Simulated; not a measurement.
System: MgO2, space group R-3m (No. 166), 3 atoms in the primitive cell. The cell is scaled at fixed shape and fractional positions. At 10.39 Å³/atom, a = 3.210 Å, c = 10.482 Å (hexagonal axes). r2SCAN, built-in PAW, no spin polarisation, no spin-orbit coupling, 10×10×10 k mesh, 500 eV cutoff, Fermi-Dirac smearing of 0.05 eV.

At 10.39 Å³/atom the lowest conduction levels at the points plotted lie 2.95 eV (Z), 4.22 eV (F), 4.91 eV (L) and 5.31 eV (Γ) above the valence top at Z.

Question: How does each level move from 9.77 Å³/atom to 11.01 Å³/atom?

Answer: Z falls by 0.75 eV, F falls by 0.70 eV, L falls by 0.65 eV and Γ falls by 0.46 eV. Straight lines against ln V have slopes of −6.2 eV at Z, −5.8 eV at F, −5.4 eV at L and −3.9 eV at Γ. The lowest is the one at Z, over the whole range, so among these points the gap stays direct.

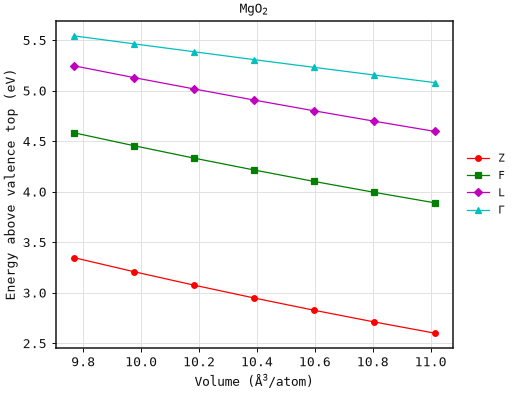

Lowest conduction level at each named k point, counted from the valence-band top at Z. In reduced coordinates of the cell that was run, Z is (0.5, 0.5, 0.5), F is (0.5, 0.5, 0) and L is (0.5, 0, 0).

| volume | Z (eV) | F (eV) | L (eV) | Γ (eV) | pressure (GPa) |
| --- | --- | --- | --- | --- | --- |
| 9.77 Å³/atom | 3.35 | 4.59 | 5.25 | 5.54 | 3.3 |
| 9.97 Å³/atom | 3.21 | 4.46 | 5.13 | 5.46 | 0.0 |
| 10.18 Å³/atom | 3.08 | 4.33 | 5.02 | 5.39 | −2.8 |
| 10.39 Å³/atom | 2.95 | 4.22 | 4.91 | 5.31 | −5.4 |
| 10.60 Å³/atom | 2.83 | 4.10 | 4.80 | 5.23 | −7.8 |
| 10.81 Å³/atom | 2.71 | 3.99 | 4.70 | 5.16 | −9.9 |
| 11.01 Å³/atom | 2.60 | 3.89 | 4.60 | 5.08 | −11.7 |

The PAW data sets were made with another functional. LDA, GGA and most meta-GGA functionals understate gaps. The cell comes from a database of computed structures, and whether it is the stable form of this composition wasn't checked.

Time and hardware: 7 timed runs behind this (r2SCAN single point; inputs of 3 atoms) took 3.8 to 5.3 s of wall time each (median 5.1 s), on one thread of Intel Xeon at 2.3 GHz. Launch command: `dft run input.yaml --threads 1 --pin off --max-ram 3584MiB --backend cpu --events-out ev --progress --plain --runs-dir out`. The hosts were shared with other jobs. The program was a development build.
